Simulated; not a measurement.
A series of calculations on NaHg$_{2}$

**1. Relaxation**

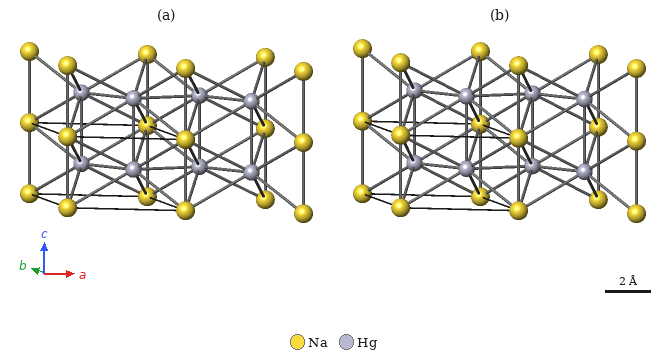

The structure of a crystal of NaHg2 (set up in P6/mmm) before (left) and after (right) a relaxation, at one scale.

A ball-and-stick model of the cell of the calculation, repeated 2 × 1 × 2 with one cell outlined, seen slightly off an axis.

Case: biaxial strain in the a-b plane of +4.5 %; c and atoms relaxed.

All numbers below come from DFT PBE, scalar-relativistic, plane waves, PAW. Set-up: plane-wave cutoff 420 eV; k-point mesh 9 × 9 × 12; occupations gaussian; smearing width 0.1 eV; no spin polarisation; cell relaxed at fixed a, b, gamma; force threshold 0.008 eV/Å; at most 40 steps.

### Describe what moved and what it gained.

No atom moves by more than 0.005 Å relative to the cell. The volume changes by +2.0 %, with a = b unchanged at 5.415 Å, c 3.225 → 3.290 Å (+2.0 %). Near-neighbour distances that change, for instance: Na–Na 3.225 → 3.290 Å, Hg–Hg 3.225 → 3.290 Å, Hg–Na 3.518 → 3.533 Å. The space group stays P6/mmm (No. 191). After 2 accepted moves (3 points after the start) the energy has fallen by 1.2 meV per atom. All forces vanish by symmetry, so only the cell relaxes. The pressure goes from −1.19 to −1.44 GPa. At 1 point the geometry stayed and the basis and grid were re-selected for the new cell (energy shift of 0.1 meV per atom at most each time).

**2. Relaxation**

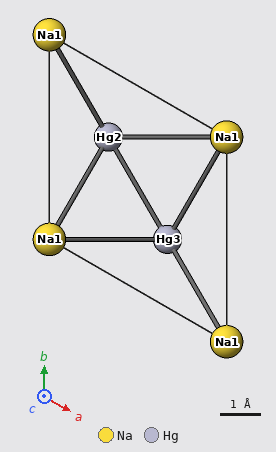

Starting structure of crystalline NaHg2 (set up in P6/mmm). The picture is a ball-and-stick view of the cell of the calculation, seen along the c axis.

Computed with DFT PBE, scalar-relativistic, plane waves, PAW.

Input
```yaml
crystal:
  lattice:
    - [5.203903264, 0.0, 0.0]
    - [-2.601951632, 4.5067124254, 0.0]
    - [0.0, 0.0, 3.3096359318]
  atoms:
    - { symbol: Na, position: [0.0, 0.0, 0.0] }
    - { symbol: Hg, position: [0.3333333333, 0.6666666667, 0.5] }
    - { symbol: Hg, position: [0.6666666667, 0.3333333333, 0.5] }
basis:
  ecutwfc: 420
kpoints:
  mp_grid: { grid: [9, 9, 12] }
hamiltonian:
  xc: pbe
scf:
  occupations: { method: gaussian, width: 0.1 }
output:
  forces: true
  stress: true
  eigenvalues: true
relax:
  adjacent_minimum: "off"
  f_tol: 0.005
  max_steps: 80
  cell: { stress_tol: 0.05 }
```

Q: Predict the outcome.

A: No atom moves by more than 0.005 Å relative to the cell. The volume changes by −0.7 %, with a = b 5.204 → 5.182 Å (−0.4 %), c 3.310 → 3.315 Å (+0.2 %). Some distances before and after: Hg2–Hg3 3.004 → 2.992 Å, Na1–Hg2 3.430 → 3.420 Å, Na1–Na1 3.310 → 3.315 Å. The space group stays P6/mmm (No. 191). After 2 accepted moves (3 points after the start) the energy has fallen by 0.6 meV per cell of the calculation. All forces vanish by symmetry, so only the cell relaxes. The pressure goes from −0.19 to 0.00 GPa. The SCF was repeated once at an unchanged geometry on a basis and grid sized afresh for the cell, which shifted the energy by 0.1 meV per cell of the calculation at most. The run took about 27 core-seconds on a shared host.

History of the run:

```json
{"step": "0", "E − E(0), meV/atom": "0.00", "pressure, GPa": "-0.19", "volume, Å³/atom": "25.873", "note": ""}
{"step": "1", "E − E(0), meV/atom": "-0.20", "pressure, GPa": "-0.07", "volume, Å³/atom": "25.765", "note": ""}
{"step": "2", "E − E(0), meV/atom": "-0.24", "pressure, GPa": "0.00", "volume, Å³/atom": "25.695", "note": ""}
{"step": "3", "E − E(0), meV/atom": "-0.21", "pressure, GPa": "0.00", "volume, Å³/atom": "25.695", "note": "same geometry, new basis"}
```

**3. A change**

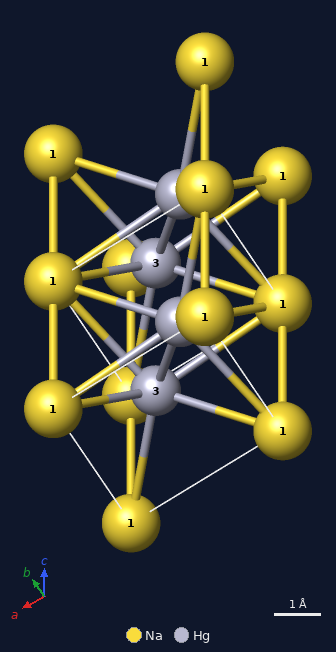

Reference structure: solid NaHg2 (set up in P6/mmm). A ball-and-stick model of the cell of the calculation, repeated 1 × 1 × 2 with one cell outlined, seen from a free direction.

Computed with an electronic-structure code, DFT PBE, scalar-relativistic, plane waves, PAW. Settings: plane-wave cutoff 420 eV; k-point mesh 9 × 9 × 12; occupations gaussian; smearing width 0.1 eV; no spin polarisation.

The variant: Biaxial strain in the a–b plane, −4.5 %, is applied. The c axis and the atoms are relaxed.

**What is the effect?**

Energy change: +27.1 meV per atom. Pressure: 0.0 GPa before, 2.4 GPa after. The principal stresses (compression positive) are 0.0 GPa along c and 3.6 GPa across it. Cell: a = b 5.182 → 4.949 Å (−4.5 %), c 3.315 → 3.465 Å (+4.5 %). Volume −4.7 %. The atoms keep their places relative to the cell (all moves are under 0.005 Å). Among the bonded contacts that change: Na–Na 3.315 → 3.465 Å, Hg–Hg 2.992 → 2.857 Å, Hg–Na 3.420 → 3.341 Å. The space group stays P6/mmm (No. 191).

The changed structure in the same view:

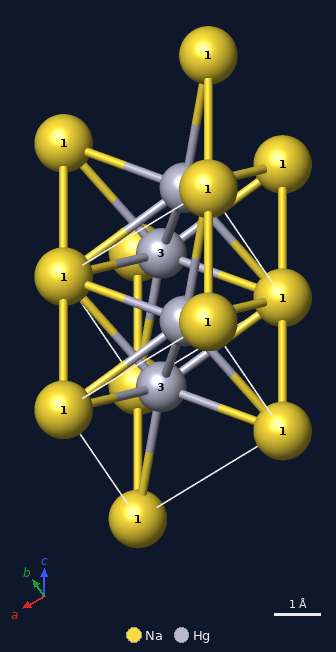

**4. Series**

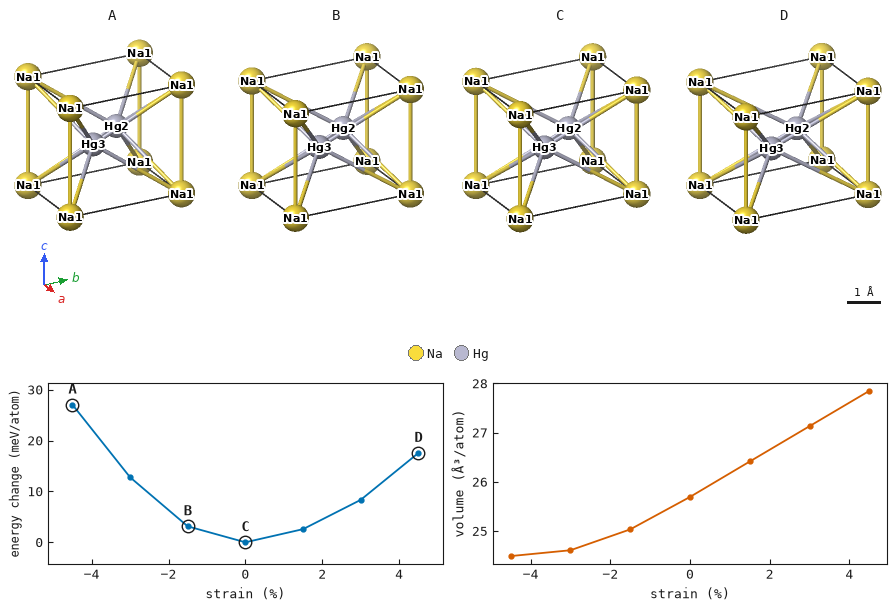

Members of a series of calculations on crystalline NaHg2 (set up in P6/mmm), marked on the first curve. A ball-and-stick model of the cell of the calculation, seen slightly off an axis.

Method: DFT PBE, scalar-relativistic, plane waves, PAW. (plane-wave cutoff 420 eV; k-point mesh 9 × 9 × 12; occupations gaussian; smearing width 0.1 eV; no spin polarisation)

Describe the series.

Biaxial strain in the a–b plane, c and atoms relaxed. A (strain −4.5 %): energy change 27.1 meV/atom, volume 24.49 Å³ per atom. B (strain −1.5 %): energy change 3.1 meV/atom, volume 25.04 Å³ per atom. C (strain 0.0 %): energy change 0.0 meV/atom, volume 25.69 Å³ per atom. D (strain 4.5 %): energy change 17.6 meV/atom, volume 27.85 Å³ per atom. The rest compares A with D. The volume changes by +13.7 %, with a = b 4.949 → 5.415 Å (+9.4 %), c 3.465 → 3.290 Å (−5.0 %). Some distances before and after: Hg–Hg 2.857 → 3.126 Å, Hg–Na 3.341 → 3.533 Å, Na–Na 3.465 → 3.290 Å.
